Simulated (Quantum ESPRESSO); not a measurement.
BaTiO3: single-point calculation (part 1 of 2)

The run: single-point calculation of BaTiO3 (P4mm, 5 atoms in the cell). Method and program: Kohn-Sham DFT of a periodic cell, PBEsol, GBRV 1.5 PBEsol, no spin polarisation (Quantum ESPRESSO 7.5).

The structure derives from an entry of the Crystallography Open Database.

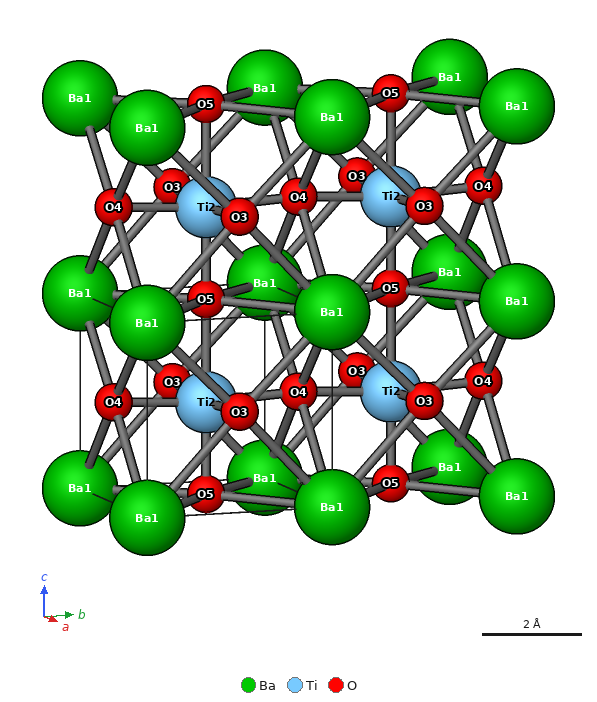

The structure (ball-and-stick view of the cell of the calculation, repeated 1 × 2 × 2, seen slightly off an axis; atoms are numbered from 1 in the order of the input).

**Key numbers**

| quantity | value |
| --- | --- |
| outcome | converged |
| space group (tolerance 0.01 Å) | P4mm (99) |
| electrons treated | 40 |
| free energy | −3901.2612 eV |
| Fermi energy | 11.139 eV |
| gap on the k-point mesh | 1.87 eV |
| pressure | −2.82 GPa |
| largest force (length of the vector) | 0.345 eV/Å |
| hardware | 2 threads of AMD EPYC (Zen 3), 128 GiB of memory available, shared host |
| wall time | 31 s (CPU time 56 s) |
| peak memory | 0.48 GiB |

**Notes**

Notes on the run: negative rho.

**Input file**
```
&CONTROL
  calculation = 'scf'
  prefix = 'pwscf'
  outdir = './tmp'
  pseudo_dir = './pseudo'
  tprnfor = .true.
  tstress = .true.
  disk_io = 'low'
/
&SYSTEM
  ibrav = 0
  celldm(1) = 8
  nat = 5
  ntyp = 3
  ecutwfc = 45
  ecutrho = 360
  nbnd = 28
  occupations = 'smearing'
  smearing = 'fd'
  degauss = 0.00367493
/
&ELECTRONS
  conv_thr = 1d-09
  electron_maxstep = 120
  mixing_beta = 0.5
/
ATOMIC_SPECIES
Ba   137.3270 ba_pbesol_v1.uspp.F.UPF
Ti    47.8670 ti_pbesol_v1.4.uspp.F.UPF
O     15.9990 o_pbesol_v1.2.uspp.F.UPF
CELL_PARAMETERS alat
  0.9448158191598   0.0000000000000   0.0000000000000
  0.0000000000000   0.9448158191598   0.0000000000000
  0.0000000000000   0.0000000000000   0.9491149460933
ATOMIC_POSITIONS crystal
Ba     0.0000000000    0.0000000000    0.0000000000
Ti     0.5000000000    0.5000000000    0.4900000000
O      0.0000000000    0.5000000000    0.5170000000
O      0.5000000000    0.0000000000    0.5170000000
O      0.5000000000    0.5000000000    0.0190000000
K_POINTS automatic
7 7 7 0 0 0
```

**File pp_density.in**
```
&INPUTPP
  prefix = 'pwscf'
  outdir = './tmp'
  filplot = 'density.dat'
  plot_num = 0
/
&PLOT
  nfile = 1
  filepp(1) = 'density.dat'
  iflag = 3
  output_format = 6
  fileout = 'density.cube'
/
```

**File pp_potential.in**
```
&INPUTPP
  prefix = 'pwscf'
  outdir = './tmp'
  filplot = 'potential.dat'
  plot_num = 11
/
&PLOT
  nfile = 1
  filepp(1) = 'potential.dat'
  iflag = 3
  output_format = 6
  fileout = 'potential.cube'
/
```

Launch command:
```bash
OMP_NUM_THREADS=1 mpirun -n 2 pw.x -nk 2 -in pw.in > pw.out
OMP_NUM_THREADS=1 mpirun -n 1 pp.x -in pp_density.in > pp_density.out
OMP_NUM_THREADS=1 mpirun -n 1 pp.x -in pp_potential.in > pp_potential.out
```

**Output**
```
This program is part of the open-source Quantum ESPRESSO suite
     for quantum simulation of materials; please cite
         "P. Giannozzi et al., J. Phys.:Condens. Matter 21 395502 (2009);
         "P. Giannozzi et al., J. Phys.:Condens. Matter 29 465901 (2017);
         "P. Giannozzi et al., J. Chem. Phys. 152 154105 (2020);
          URL
     in publications or presentations arising from this work. More details at

     Message from routine setup:
     using ibrav=0 with symmetry is DISCOURAGED, use correct ibrav instead

     K-points division:     npool     =       2
     Subspace diagonalization in iterative solution of the eigenvalue problem:
     a serial algorithm will be used

     G-vector sticks info
     --------------------
     sticks:   dense  smooth     PW     G-vecs:    dense   smooth      PW
     Sum        1633     821    241                50061    17677    2913

     Using Slab Decomposition

     bravais-lattice index     =            0
     lattice parameter (alat)  =       8.0000  a.u.
     unit-cell volume          =     433.7935 (a.u.)^3
     number of atoms/cell      =            5
     number of atomic types    =            3
     number of electrons       =        40.00
     number of Kohn-Sham states=           28
     kinetic-energy cutoff     =      45.0000  Ry
     charge density cutoff     =     360.0000  Ry
     scf convergence threshold =      1.0E-09
     mixing beta               =       0.5000
     number of iterations used =            8  plain     mixing
     Exchange-correlation= SLA  PW   PSX  PSC
                           (   1   4  10   8   0   0   0)

     celldm(1)=   8.000000  celldm(2)=   0.000000  celldm(3)=   0.000000
     celldm(4)=   0.000000  celldm(5)=   0.000000  celldm(6)=   0.000000

     crystal axes: (cart. coord. in units of alat)
               a(1) = (   0.944816   0.000000   0.000000 )
               a(2) = (   0.000000   0.944816   0.000000 )
               a(3) = (   0.000000   0.000000   0.949115 )

     reciprocal axes: (cart. coord. in units 2 pi/alat)
               b(1) = (  1.058407  0.000000  0.000000 )
               b(2) = (  0.000000  1.058407  0.000000 )
               b(3) = (  0.000000  0.000000  1.053613 )

     PseudoPot. # 1 for Ba read from file:
     ba_pbesol_v1.uspp.F.UPF
     Pseudo is Ultrasoft + core correction, Zval = 10.0
     Generated by new atomic code, or converted to UPF format
     Using radial grid of  907 points,  7 beta functions with:
                l(1) =   0
                l(2) =   0
                l(3) =   1
                l(4) =   1
                l(5) =   2
                l(6) =   2
                l(7) =   3
     Q(r) pseudized with  6 coefficients,  rinner =    1.700   1.700   1.700
                                                       1.700   1.700   1.700
                                                       1.700

     PseudoPot. # 2 for Ti read from file:
     ti_pbesol_v1.4.uspp.F.UPF
     Pseudo is Ultrasoft + core correction, Zval = 12.0
     Generated by new atomic code, or converted to UPF format
     Using radial grid of  851 points,  6 beta functions with:
                l(1) =   0
                l(2) =   0
                l(3) =   1
                l(4) =   1
                l(5) =   2
                l(6) =   2
     Q(r) pseudized with  6 coefficients,  rinner =    1.000   1.000   1.000
                                                       1.000   1.000

     PseudoPot. # 3 for O  read from file:
     o_pbesol_v1.2.uspp.F.UPF
     Pseudo is Ultrasoft + core correction, Zval =  6.0
     Generated by new atomic code, or converted to UPF format
     Using radial grid of  737 points,  5 beta functions with:
                l(1) =   0
                l(2) =   0
                l(3) =   1
                l(4) =   1
                l(5) =   2
     Q(r) pseudized with  8 coefficients,  rinner =    0.900   0.900   0.900
                                                       0.900   0.900

     atomic species   valence    mass     pseudopotential
     Ba               10.00   137.32700     Ba( 1.00)
     Ti               12.00    47.86700     Ti( 1.00)
     O                 6.00    15.99900     O ( 1.00)

      8 Sym. Ops. (no inversion) found

   Cartesian axes

     site n.     atom                  positions (alat units)
         1        Ba     tau(   1) = (   0.0000000   0.0000000   0.0000000  )
         2        Ti     tau(   2) = (   0.4724079   0.4724079   0.4650663  )
         3        O      tau(   3) = (   0.0000000   0.4724079   0.4906924  )
         4        O      tau(   4) = (   0.4724079   0.0000000   0.4906924  )
         5        O      tau(   5) = (   0.4724079   0.4724079   0.0180332  )

     number of k points=    40  Fermi-Dirac smearing, width (Ry)=  0.0037
                       cart. coord. in units 2pi/alat
        k(    1) = (   0.0000000   0.0000000   0.0000000), wk =   0.0058309
        k(    2) = (   0.0000000   0.0000000   0.1505162), wk =   0.0116618
        k(    3) = (   0.0000000   0.0000000   0.3010323), wk =   0.0116618
        k(    4) = (   0.0000000   0.0000000   0.4515485), wk =   0.0116618
        k(    5) = (   0.0000000   0.1512010   0.0000000), wk =   0.0233236
        k(    6) = (   0.0000000   0.1512010   0.1505162), wk =   0.0466472
        k(    7) = (   0.0000000   0.1512010   0.3010323), wk =   0.0466472
        k(    8) = (   0.0000000   0.1512010   0.4515485), wk =   0.0466472
        k(    9) = (   0.0000000   0.3024021   0.0000000), wk =   0.0233236
        k(   10) = (   0.0000000   0.3024021   0.1505162), wk =   0.0466472
        k(   11) = (   0.0000000   0.3024021   0.3010323), wk =   0.0466472
        k(   12) = (   0.0000000   0.3024021   0.4515485), wk =   0.0466472
        k(   13) = (   0.0000000   0.4536031   0.0000000), wk =   0.0233236
        k(   14) = (   0.0000000   0.4536031   0.1505162), wk =   0.0466472
        k(   15) = (   0.0000000   0.4536031   0.3010323), wk =   0.0466472
        k(   16) = (   0.0000000   0.4536031   0.4515485), wk =   0.0466472
        k(   17) = (   0.1512010   0.1512010   0.0000000), wk =   0.0233236
        k(   18) = (   0.1512010   0.1512010   0.1505162), wk =   0.0466472
        k(   19) = (   0.1512010   0.1512010   0.3010323), wk =   0.0466472
        k(   20) = (   0.1512010   0.1512010   0.4515485), wk =   0.0466472
        k(   21) = (   0.1512010   0.3024021   0.0000000), wk =   0.0466472
        k(   22) = (   0.1512010   0.3024021   0.1505162), wk =   0.0932945
        k(   23) = (   0.1512010   0.3024021   0.3010323), wk =   0.0932945
        k(   24) = (   0.1512010   0.3024021   0.4515485), wk =   0.0932945
        k(   25) = (   0.1512010   0.4536031   0.0000000), wk =   0.0466472
        k(   26) = (   0.1512010   0.4536031   0.1505162), wk =   0.0932945
        k(   27) = (   0.1512010   0.4536031   0.3010323), wk =   0.0932945
        k(   28) = (   0.1512010   0.4536031   0.4515485), wk =   0.0932945
        k(   29) = (   0.3024021   0.3024021   0.0000000), wk =   0.0233236
        k(   30) = (   0.3024021   0.3024021   0.1505162), wk =   0.0466472
        k(   31) = (   0.3024021   0.3024021   0.3010323), wk =   0.0466472
        k(   32) = (   0.3024021   0.3024021   0.4515485), wk =   0.0466472
        k(   33) = (   0.3024021   0.4536031   0.0000000), wk =   0.0466472
        k(   34) = (   0.3024021   0.4536031   0.1505162), wk =   0.0932945
        k(   35) = (   0.3024021   0.4536031   0.3010323), wk =   0.0932945
        k(   36) = (   0.3024021   0.4536031   0.4515485), wk =   0.0932945
        k(   37) = (   0.4536031   0.4536031   0.0000000), wk =   0.0233236
        k(   38) = (   0.4536031   0.4536031   0.1505162), wk =   0.0466472
        k(   39) = (   0.4536031   0.4536031   0.3010323), wk =   0.0466472
        k(   40) = (   0.4536031   0.4536031   0.4515485), wk =   0.0466472

     Dense  grid:    50061 G-vectors     FFT dimensions: (  45,  45,  45)

     Smooth grid:    17677 G-vectors     FFT dimensions: (  36,  36,  36)

     Check: negative core charge=   -0.000007

     Initial potential from superposition of free atoms

     starting charge      38.9861, renormalised to      40.0000

     negative rho (up, down):  9.949E-02 0.000E+00
     Starting wfcs are   35 randomized atomic wfcs

     Self-consistent Calculation

     iteration #  1     ecut=    45.00 Ry     beta= 0.50
     Davidson diagonalization with overlap
     ethr =  1.00E-02,  avg # of iterations =  2.0

     negative rho (up, down):  9.413E-02 0.000E+00

     total energy              =    -286.44268794 Ry
     estimated scf accuracy    <       0.69891008 Ry

     iteration #  2     ecut=    45.00 Ry     beta= 0.50
     Davidson diagonalization with overlap
     ethr =  1.75E-03,  avg # of iterations =  2.0

     negative rho (up, down):  9.248E-02 0.000E+00

     total energy              =    -286.22521529 Ry
     estimated scf accuracy    <       2.98738383 Ry

     iteration #  3     ecut=    45.00 Ry     beta= 0.50
     Davidson diagonalization with overlap
     ethr =  1.75E-03,  avg # of iterations =  2.0

     negative rho (up, down):  9.093E-02 0.000E+00

     total energy              =    -286.73639289 Ry
     estimated scf accuracy    <       0.10546259 Ry

     iteration #  4     ecut=    45.00 Ry     beta= 0.50
     Davidson diagonalization with overlap
     ethr =  2.64E-04,  avg # of iterations =  1.3

     negative rho (up, down):  8.893E-02 0.000E+00

     total energy              =    -286.73248047 Ry
     estimated scf accuracy    <       0.02765143 Ry

     iteration #  5     ecut=    45.00 Ry     beta= 0.50
     Davidson diagonalization with overlap
     ethr =  6.91E-05,  avg # of iterations =  2.7

     negative rho (up, down):  8.879E-02 0.000E+00

     total energy              =    -286.73728704 Ry
     estimated scf accuracy    <       0.00060181 Ry

     iteration #  6     ecut=    45.00 Ry     beta= 0.50
     Davidson diagonalization with overlap
     ethr =  1.50E-06,  avg # of iterations =  7.0

     negative rho (up, down):  8.872E-02 0.000E+00

     total energy              =    -286.73737934 Ry
     estimated scf accuracy    <       0.00013571 Ry

     iteration #  7     ecut=    45.00 Ry     beta= 0.50
     Davidson diagonalization with overlap
     ethr =  3.39E-07,  avg # of iterations =  2.0

     negative rho (up, down):  8.868E-02 0.000E+00

     total energy              =    -286.73740304 Ry
     estimated scf accuracy    <       0.00001375 Ry

     iteration #  8     ecut=    45.00 Ry     beta= 0.50
     Davidson diagonalization with overlap
     ethr =  3.44E-08,  avg # of iterations =  2.0

     negative rho (up, down):  8.870E-02 0.000E+00

     total energy              =    -286.73740594 Ry
     estimated scf accuracy    <       0.00000142 Ry

     iteration #  9     ecut=    45.00 Ry     beta= 0.50
     Davidson diagonalization with overlap
     ethr =  3.55E-09,  avg # of iterations =  1.1

     negative rho (up, down):  8.869E-02 0.000E+00

     total energy              =    -286.73740617 Ry
     estimated scf accuracy    <          6.2E-09 Ry

     iteration # 10     ecut=    45.00 Ry     beta= 0.50
     Davidson diagonalization with overlap
     ethr =  1.55E-11,  avg # of iterations =  3.9

     negative rho (up, down):  8.869E-02 0.000E+00

     total energy              =    -286.73740618 Ry
     estimated scf accuracy    <          2.0E-09 Ry

     iteration # 11     ecut=    45.00 Ry     beta= 0.50
     Davidson diagonalization with overlap
     ethr =  5.10E-12,  avg # of iterations =  2.0

     negative rho (up, down):  8.869E-02 0.000E+00

     End of self-consistent calculation

          k = 0.0000 0.0000 0.0000 (  2205 PWs)   bands (ev):

   -46.0265 -22.3949 -22.3642 -22.3642 -14.4165  -6.5380  -5.8714  -5.8151
     0.3890   0.3890   0.3908   7.9077   7.9186   7.9186   8.9899   8.9899
     9.0802   9.9640   9.9746   9.9746  12.0195  12.2361  12.2361  14.3009
    14.3927  15.1968  15.2635  17.4295

          k = 0.0000 0.0000 0.1505 (  2200 PWs)   bands (ev):

   -46.0263 -22.4044 -22.3638 -22.3638 -14.3944  -6.5435  -5.8642  -5.8079
     0.4196   0.4196   0.4759   7.5663   7.8577   7.8577   8.7794   8.7794
     8.9067   9.5239   9.8841   9.8841  12.0453  12.5808  12.5808  14.2999
    14.8883  15.5650  15.6390  17.9222

          k = 0.0000 0.0000 0.3010 (  2208 PWs)   bands (ev):

   -46.0261 -22.4256 -22.3628 -22.3628 -14.3438  -6.6257  -5.7918  -5.7640
     0.4906   0.4906   0.6648   6.8273   7.6664   7.6664   8.4618   8.4618
     8.5615   8.7980   9.7006   9.7006  12.1047  13.2598  13.2598  14.3001
    15.7200  16.4048  16.5918  18.5940

          k = 0.0000 0.0000 0.4515 (  2196 PWs)   bands (ev):

   -46.0258 -22.4425 -22.3621 -22.3621 -14.3024  -6.7327  -5.7787  -5.6283
     0.5500   0.5500   0.8149   6.2633   7.4657   7.4657   8.3105   8.3105
     8.3178   8.3453   9.5705   9.5705  12.1538  13.7570  13.7570  14.3009
    16.2421  17.1355  17.5905  18.4696

          k = 0.0000 0.1512 0.0000 (  2202 PWs)   bands (ev):

   -46.0263 -22.3945 -22.3741 -22.3637 -14.3936  -6.5549  -5.8581  -5.8009
     0.4215   0.4221   0.4705   7.5846   7.8553   7.8612   8.7427   8.8014
     8.9381   9.5217   9.8019   9.8980  12.2521  12.4279  12.5030  14.3680
    14.8552  15.5765  15.6339  17.9188

          k = 0.0000 0.1512 0.1505 (  2204 PWs)   bands (ev):

   -46.0262 -22.4039 -22.3736 -22.3633 -14.3729  -6.5362  -5.8629  -5.7942
     0.3864   0.4534   0.5771   7.3814   7.6641   7.8201   8.3694   8.5986
     9.0711   9.2591   9.6871   9.7700  12.4247  12.6120  12.7278  14.5776
    15.1621  15.8916  16.0033  18.1861

          k = 0.0000 0.1512 0.3010 (  2212 PWs)   bands (ev):

   -46.0259 -22.4250 -22.3726 -22.3624 -14.3258  -6.5646  -5.8050  -5.7656
     0.4243   0.5274   0.6927   6.7534   7.4156   7.6675   7.8798   8.2799
     8.7495   9.0949   9.4681   9.5877  12.4796  13.2706  13.2797  14.6471
    15.9677  16.6305  16.9438  18.8942

          k = 0.0000 0.1512 0.4515 (  2204 PWs)   bands (ev):

   -46.0257 -22.4418 -22.3718 -22.3617 -14.2872  -6.6405  -5.7649  -5.6704
     0.4958   0.5894   0.7385   6.2276   7.2514   7.4781   7.5485   8.1375
     8.5234   9.1243   9.3170   9.3431  12.5190  13.7479  13.7612  14.6570
    16.4980  17.3199  17.9425  18.7640

          k = 0.0000 0.3024 0.0000 (  2222 PWs)   bands (ev):
```
